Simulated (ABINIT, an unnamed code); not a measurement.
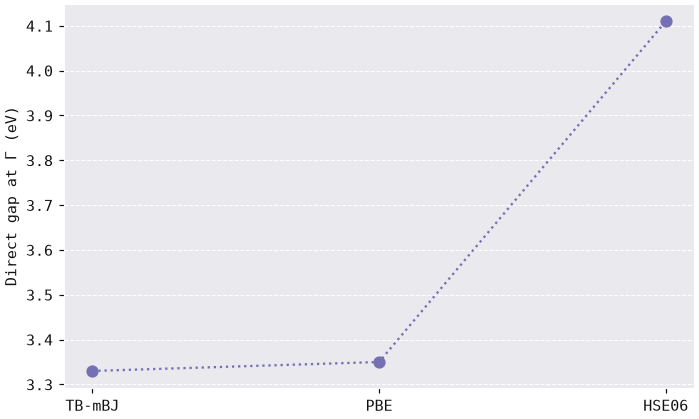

Direct gap at Γ, by several methods on one cell of MoSe₂, space group R3m (No. 160), 3 atoms in the primitive cell; a = 3.320 Å, c = 20.579 Å (hexagonal axes). All runs are without spin-orbit coupling and carry no moments. The smallest gap is indirect or lies off these points.

| method | program | Γ (eV) |
| --- | --- | --- |
| TB-mBJ | ABINIT | 3.33 |
| PBE | unnamed code | 3.35 |
| HSE06 | unnamed code | 4.11 |

Estimate the PBE0 values. It was run as: PBE0, unnamed-code PAW, 6×6×6 k mesh, 420 eV cutoff, Fermi-Dirac smearing of 0.05 eV (unnamed code).

PBE0 keeps the long-range exact exchange that HSE06 screens off, so it lies above HSE06, here by 0.73 eV at Γ. PBE0 gives 4.84 eV at Γ, which is +1.49 eV from PBE at Γ.

How do the methods rank at Γ?

From low to high: TB-mBJ 3.33, PBE 3.35, HSE06 4.11, PBE0 4.84 eV. Too close to rank are TB-mBJ against PBE (different programs, potentials, meshes and cutoffs).

Settings. TB-mBJ: JTH PAW LDA v2.0, 6×6×6 k mesh, 490 eV cutoff, Fermi-Dirac smearing of 0.05 eV (ABINIT 10.8.3 (patched build)). PBE: unnamed-code PAW, 9×9×9 k mesh, 420 eV cutoff, Fermi-Dirac smearing of 0.05 eV (unnamed code). HSE06: unnamed-code PAW, 6×6×6 k mesh, 420 eV cutoff, Fermi-Dirac smearing of 0.05 eV (unnamed code).

These are four of the 7 methods that were run on this cell. The runs come from different programs and meshes, which adds differences of its own. Spin-orbit coupling is left out, which matters for Mo and Se. TB-mBJ, HSE06 and PBE0: the PAW data sets were made with another functional. HSE06 and PBE0: the k mesh is thin for exact exchange. TB-mBJ: the constant c of TB-mBJ comes from the pseudo density here, which moves gaps by up to 0.3 eV between sets of potentials. LDA, GGA and most meta-GGA functionals understate gaps. Over all k points computed the smallest gap is 1.27 eV in TB-mBJ, 1.18 eV in PBE, 1.63 eV in HSE06 and 2.30 eV in PBE0, and a mesh with an odd division can miss a smaller one.

Wall time of the runs with 3 atoms in the input: PBE single point in the unnamed code, 7.6 s on 2 threads; PBE0 band structure in the unnamed code, 2.1 min on one NVIDIA H100 GPU, with 2 threads; HSE06 band structure in the unnamed code, 2.4 min on one NVIDIA H100 GPU, with 2 threads. They ran on 2 threads of various AMD EPYC, Arm Neoverse and Intel Xeon processors, plus one NVIDIA H100 GPU for 2 of the runs. The times give a sense of scale, and aren't a controlled comparison. The hosts were shared with other jobs. The unnamed code was a development build.
